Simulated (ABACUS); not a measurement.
**Run report: Ni, tune calculation (part 2 of 2)**

Ni (P6₃/mmc, 2 atoms in the cell); Kohn-Sham DFT of a periodic cell, PBE, PseudoDojo NC SR 0.5 PBE stringent, spin-polarised (ABACUS 3.10.1); cutoff 1428.6 eV, 10×10×6 k-mesh, fermi-dirac of 0.1 eV, collinear spins. The structure derives from a Materials Project entry. It belongs to a series of runs on one base structure; here: ks_solver: cg.

Geometry of the input (Å; fractional positions):
```
2.4480  0.0000  0.0000
-1.2240  2.1201  0.0000
0.0000  0.0000  4.0728
Ni 0.6667  0.3333  0.7500
Ni 0.3333  0.6667  0.2500
```

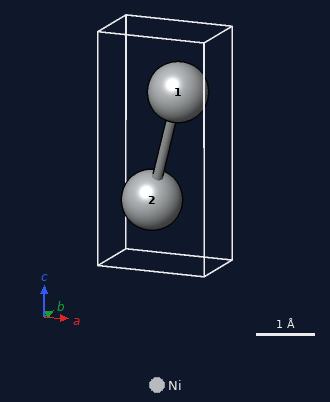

*The structure as given in the input (ball-and-stick view of the cell of the calculation, seen at an oblique angle; atoms are numbered from 1 in the order of the input). An atom can appear more than once, as a periodic image.*

**Log, continued**
```
----------------------------------------------------------
 E_KohnSham     -676.7966439260      -9208.2907446704
 E_Harris       -676.8057075684      -9208.4140618518
 E_Fermi        1.4060995418         19.1309657230
----------------------------------------------------------

 PW ALGORITHM --------------- ION=   1  ELEC=   3--------------------------------
          total magnetism (Bohr mag/cell) = 1.33597890119
       absolute magnetism (Bohr mag/cell) = 1.51849002469
                        nelec for spin up = 18.6679894506
                      nelec for spin down = 17.3320105494

 Density error is 0.000417532731892
                          Error Threshold = 7.61166682409e-06
----------------------------------------------------------
     Energy           Rydberg                 eV
----------------------------------------------------------
 E_KohnSham     -676.7966027576      -9208.2901845459
 E_Harris       -676.8629337207      -9209.1926635973
 E_Fermi        1.4083910744         19.1621436241
----------------------------------------------------------

 PW ALGORITHM --------------- ION=   1  ELEC=   4--------------------------------
          total magnetism (Bohr mag/cell) = 1.34472927195
       absolute magnetism (Bohr mag/cell) = 1.52409007485
                        nelec for spin up = 18.672364636
                      nelec for spin down = 17.327635364

 Density error is 4.60163384161e-05
                          Error Threshold = 1.15981314415e-06
----------------------------------------------------------
     Energy           Rydberg                 eV
----------------------------------------------------------
 E_KohnSham     -676.7966569924      -9208.2909224483
 E_Harris       -676.6990659710      -9206.9631284837
 E_Fermi        1.4081595512         19.1589935894
----------------------------------------------------------

 PW ALGORITHM --------------- ION=   1  ELEC=   5--------------------------------
          total magnetism (Bohr mag/cell) = 1.34029335109
       absolute magnetism (Bohr mag/cell) = 1.52391730973
                        nelec for spin up = 18.6701466755
                      nelec for spin down = 17.3298533245

 Density error is 1.04661104572e-05
                          Error Threshold = 1.27823162267e-07
----------------------------------------------------------
     Energy           Rydberg                 eV
----------------------------------------------------------
 E_KohnSham     -676.7966620018      -9208.2909906040
 E_Harris       -676.7343643960      -9207.4433881945
 E_Fermi        1.4086111894         19.1651384426
----------------------------------------------------------

 PW ALGORITHM --------------- ION=   1  ELEC=   6--------------------------------
          total magnetism (Bohr mag/cell) = 1.34143783905
       absolute magnetism (Bohr mag/cell) = 1.52438955466
                        nelec for spin up = 18.6707189195
                      nelec for spin down = 17.3292810805

 Density error is 2.37187184854e-06
                          Error Threshold = 2.90725290478e-08
----------------------------------------------------------
     Energy           Rydberg                 eV
----------------------------------------------------------
 E_KohnSham     -676.7966621788      -9208.2909930133
 E_Harris       -676.7757284715      -9208.0061753129
 E_Fermi        1.4090761262         19.1714642320
----------------------------------------------------------

 PW ALGORITHM --------------- ION=   1  ELEC=   7--------------------------------
          total magnetism (Bohr mag/cell) = 1.34087284989
       absolute magnetism (Bohr mag/cell) = 1.52460452295
                        nelec for spin up = 18.6704364249
                      nelec for spin down = 17.3295635751

 Density error is 6.03662756526e-07
                          Error Threshold = 6.58853291262e-09
----------------------------------------------------------
     Energy           Rydberg                 eV
----------------------------------------------------------
 E_KohnSham     -676.7966628609      -9208.2910022938
 E_Harris       -676.8114849368      -9208.4926669820
 E_Fermi        1.4092269436         19.1735162077
----------------------------------------------------------

 PW ALGORITHM --------------- ION=   1  ELEC=   8--------------------------------
          total magnetism (Bohr mag/cell) = 1.3406601014
       absolute magnetism (Bohr mag/cell) = 1.52413669208
                        nelec for spin up = 18.6703300507
                      nelec for spin down = 17.3296699493

 Density error is 3.71679892603e-07
                          Error Threshold = 1.67684099035e-09
----------------------------------------------------------
     Energy           Rydberg                 eV
----------------------------------------------------------
 E_KohnSham     -676.7966630531      -9208.2910049085
 E_Harris       -676.7835679460      -9208.1128368359
 E_Fermi        1.4089706323         19.1700289143
----------------------------------------------------------

 PW ALGORITHM --------------- ION=   1  ELEC=   9--------------------------------
          total magnetism (Bohr mag/cell) = 1.34074338792
       absolute magnetism (Bohr mag/cell) = 1.52424009711
                        nelec for spin up = 18.670371694
                      nelec for spin down = 17.329628306

 Density error is 9.47124120565e-08
                          Error Threshold = 1.03244414612e-09
----------------------------------------------------------
     Energy           Rydberg                 eV
----------------------------------------------------------
 E_KohnSham     -676.7966630314      -9208.2910046136
 E_Harris       -676.7899536562      -9208.1997188804
 E_Fermi        1.4090398046         19.1709700511
----------------------------------------------------------

 PW ALGORITHM --------------- ION=   1  ELEC=  10--------------------------------
          total magnetism (Bohr mag/cell) = 1.34079654539
       absolute magnetism (Bohr mag/cell) = 1.52434178126
                        nelec for spin up = 18.6703982727
                      nelec for spin down = 17.3296017273

 Density error is 4.975758088e-09
                          Error Threshold = 2.6309003349e-10
----------------------------------------------------------
     Energy           Rydberg                 eV
----------------------------------------------------------
 E_KohnSham     -676.7966630593      -9208.2910049932
 E_KS(sigma->0) -676.7924870751      -9208.2341878128
 E_Harris       -676.7982502623      -9208.3125999970
 E_band         -39.4456385637       -536.6854457151
 E_one_elec     -326.3056160066      -4439.6156670900
 E_Hartree      188.2976192412       2561.9205415154
 E_xc           -87.5079165480       -1190.6062851618
 E_Ewald        -451.2723977775      -6139.8759598960
 E_entropy(-TS) -0.0083519685        -0.1136343608
 E_descf        0.0000000000         0.0000000000
 E_exx          0.0000000000         0.0000000000
 E_Fermi        1.4090942633         19.1717110000
----------------------------------------------------------

 charge density convergence is achieved
 final etot is -9208.291005 eV
 EFERMI = 19.171711 eV

 STATE ENERGY(eV) AND OCCUPATIONS    NSPIN == 2
SPIN UP :
 1/14 kpoint (Cartesian) = 0.0000 0.0000 0.0000 (2575 pws)
       1       -84.5949     0.00166667
       2       -84.5597     0.00166667
       3       -45.0655     0.00166667
       4       -44.8974     0.00166667
       5       -44.8974     0.00166667
       6       -44.8663     0.00166667
       7       -44.8663     0.00166667
       8       -44.8356     0.00166667
       9        9.83288     0.00166667
      10        14.0380     0.00166667
      11        16.4969     0.00166667
      12        16.6660     0.00166667
      13        16.6660     0.00166667
      14        16.9309     0.00166667
      15        16.9309     0.00166667
      16        17.4438     0.00166667
      17        17.4438     0.00166667
      18        18.3805     0.00166606
      19        18.3805     0.00166606
      20        18.5125     0.00166439
      21        24.6763    2.06931e-27
      22        42.0657        0.00000
      23        44.3045        0.00000

 2/14 kpoint (Cartesian) = -0.040849 0.023584 0.0000 (2617 pws)
       1       -84.5915      0.0100000
       2       -84.5578      0.0100000
       3       -45.0580      0.0100000
       4       -44.9161      0.0100000
       5       -44.9032      0.0100000
       6       -44.8855      0.0100000
       7       -44.8698      0.0100000
       8       -44.8383      0.0100000
       9        10.1912      0.0100000
      10        14.2595      0.0100000
      11        16.3536      0.0100000
      12        16.7573      0.0100000
      13        16.8234      0.0100000
      14        16.8666      0.0100000
      15        17.0483      0.0100000
      16        17.0723      0.0100000
      17        17.3510      0.0100000
      18        17.4488      0.0100000
      19        18.4144     0.00999486
      20        20.0824    1.10932e-06
      21        24.7452    6.23177e-27
      22        39.0219    6.19326e-89
      23        41.6007        0.00000

 3/14 kpoint (Cartesian) = -0.081699 0.047169 0.0000 (2617 pws)
       1       -84.5824      0.0100000
       2       -84.5531      0.0100000
       3       -45.0372      0.0100000
       4       -44.9651      0.0100000
       5       -44.9351      0.0100000
       6       -44.9180      0.0100000
       7       -44.8791      0.0100000
       8       -44.8464      0.0100000
       9        11.2156      0.0100000
      10        14.7553      0.0100000
      11        16.0828      0.0100000
      12        16.0852      0.0100000
      13        16.6134      0.0100000
      14        17.1370      0.0100000
      15        17.1514      0.0100000
      16        17.2105      0.0100000
      17        17.2546      0.0100000
      18        17.4556      0.0100000
      19        18.4755     0.00999054
      20        22.0345    3.68907e-15
      21        25.0012    4.81970e-28
      22        34.1433    9.53587e-68
      23        38.7856    6.57650e-88

 4/14 kpoint (Cartesian) = -0.12255 0.070753 0.0000 (2601 pws)
       1       -84.5705      0.0100000
       2       -84.5479      0.0100000
       3       -45.0262      0.0100000
       4       -45.0077      0.0100000
       5       -44.9955      0.0100000
       6       -44.9359      0.0100000
       7       -44.8912      0.0100000
       8       -44.8601      0.0100000
       9        12.6926      0.0100000
      10        14.9394      0.0100000
      11        15.4030      0.0100000
      12        16.0401      0.0100000
      13        16.5899      0.0100000
      14        16.9065      0.0100000
      15        16.9581      0.0100000
      16        17.7806     0.00999999
      17        17.8295     0.00999999
      18        17.9629     0.00999994
      19        18.5194     0.00998533
      20        24.2743    6.91274e-25
      21        25.4729    4.30897e-30
      22        29.7803    8.45972e-49
      23        36.5156    4.74832e-78

 5/14 kpoint (Cartesian) = -0.16340 0.094337 0.0000 (2601 pws)
       1       -84.5600      0.0100000
       2       -84.5446      0.0100000
       3       -45.0759      0.0100000
       4       -45.0435      0.0100000
       5       -44.9777      0.0100000
       6       -44.9500      0.0100000
       7       -44.9011      0.0100000
       8       -44.8774      0.0100000
       9        13.9901      0.0100000
      10        14.7319      0.0100000
      11        15.0086      0.0100000
      12        16.3084      0.0100000
      13        16.7368      0.0100000
      14        16.7585      0.0100000
      15        16.8457      0.0100000
      16        18.3195     0.00999801
      17        18.4235     0.00999437
      18        18.5400     0.00998199
      19        18.8954     0.00940624
      20        24.4714    9.63024e-26
      21        26.7208    1.63906e-35
      22        28.1059    1.58184e-41
      23        33.7232    6.36266e-66

 6/14 kpoint (Cartesian) = 0.20425 0.35377 0.0000 (2590 pws)
       1       -84.5554     0.00500000
       2       -84.5439     0.00500000
       3       -45.0950     0.00500000
       4       -45.0617     0.00500000
       5       -44.9624     0.00500000
       6       -44.9554     0.00500000
       7       -44.9050     0.00500000
       8       -44.8877     0.00500000
       9        14.4517     0.00500000
      10        14.5515     0.00500000
      11        14.8805     0.00500000
      12        16.6308     0.00500000
      13        16.6750     0.00500000
      14        16.6829     0.00500000
      15        16.9431     0.00500000
      16        18.5050     0.00499365
      17        18.5453     0.00499050
      18        18.6225     0.00497948
      19        20.3028    6.11980e-08
      20        22.2620    1.89608e-16
      21        28.4884    1.72627e-43
      22        29.0464    6.50969e-46
      23        31.5869    6.03109e-57

[... levels at 22 further k points ...]

------------------------------------------------------------------------------------------
 TOTAL-FORCE (eV/Angstrom)
------------------------------------------------------------------------------------------
                       Ni1         0.0000000000         0.0000000000         0.0000000000
                       Ni2         0.0000000000         0.0000000000         0.0000000000
------------------------------------------------------------------------------------------

----------------------------------------------------------------
 TOTAL-STRESS (KBAR)
----------------------------------------------------------------
        91.3136948517         0.0000000000        -0.0000000000
         0.0000000000        91.3136948466         0.0000000000
         0.0000000000         0.0000000000        47.0985731340
----------------------------------------------------------------
 TOTAL-PRESSURE: 76.575321 KBAR

 --------------------------------------------
 !FINAL_ETOT_IS -9208.2910049932415859 eV
 --------------------------------------------
```

**Results in brief**

- outcome: converged
- space group (tolerance 0.01 Å): P6₃/mmc (194)
- electrons treated: 36
- free energy: −9208.2910 eV
- Fermi energy: 19.172 eV
- gap on the k-point mesh: none (metallic)
- net moment of the cell: 1.34 μB
- integrated absolute moment: 1.52 μB
- pressure: 7.66 GPa
- largest force (length of the vector): under 0.001 eV/Å

**Notes**

The cell is under a pressure of 7.7 GPa at this level, so it is not at its volume of zero pressure.

Hardware used: 4 MPI ranks of Intel Xeon 6975P-C (Granite Rapids). The host was shared with other jobs.
